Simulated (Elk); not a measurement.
System: RuN, space group F-43m (No. 216).

The given structure:
```xyz
2
Lattice="0.0000 2.2821 2.2821 2.2821 0.0000 2.2821 2.2821 2.2821 0.0000" Properties=species:S:1:pos:R:3 pbc="T T T"
Ru    0.0000    0.0000    0.0000
N     1.1411    1.1411    1.1411
```

Method: all-electron LAPW DFT, no spin polarisation; energies at scaled volumes of the given cell, shape and fractions fixed, counted from the fit's minimum, third-order Birch-Murnaghan fit (Elk 11.2.3 (patched build)). Level: PBE.

- k mesh: 10×10×10
- occupations: Fermi–Dirac
- smearing width: 0.05 eV
- potentials: APW+lo converged
- program settings: rgkmax 10

Describe the result: the energy against volume. The volume takes the values 11.17, 11.41, 11.65, 11.89, 12.12, 12.36, 12.60 Å³/atom.

A third-order Birch–Murnaghan fit gives V0 = 11.75 Å³/atom, B0 = 262 GPa and B′ = 4.6. The energy is 25.81 meV/atom at volume 11.17 Å³/atom and 43.75 meV/atom at 12.60 Å³/atom; the lowest computed point is at volume 11.65 Å³/atom (0.78 meV/atom), and no other minimum shows.

```csv
volume (Å³/atom),energy (meV/atom)
11.17,25.81
11.41,8.66
11.65,0.78
11.89,1.20
12.12,9.02
12.36,23.44
12.60,43.75
```

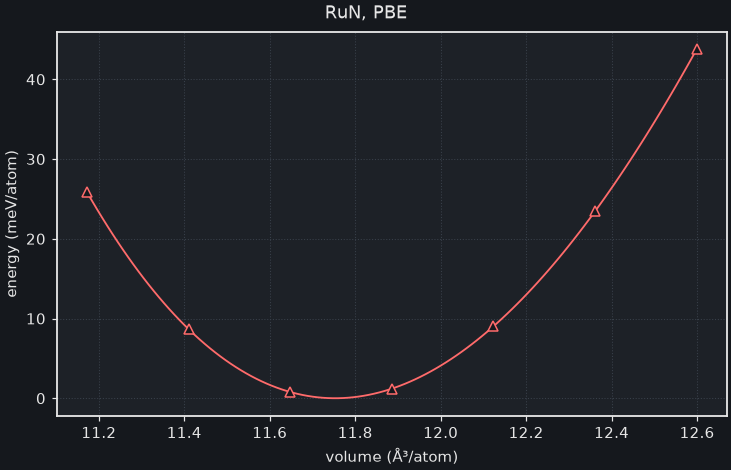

Cost: the PBE single point behind this (2 atoms in its input) took 17 min of wall time on 4 threads of Arm Neoverse V2. Launch command: `OMP_NUM_THREADS=4 elk`. The host was shared, so the time is rough.
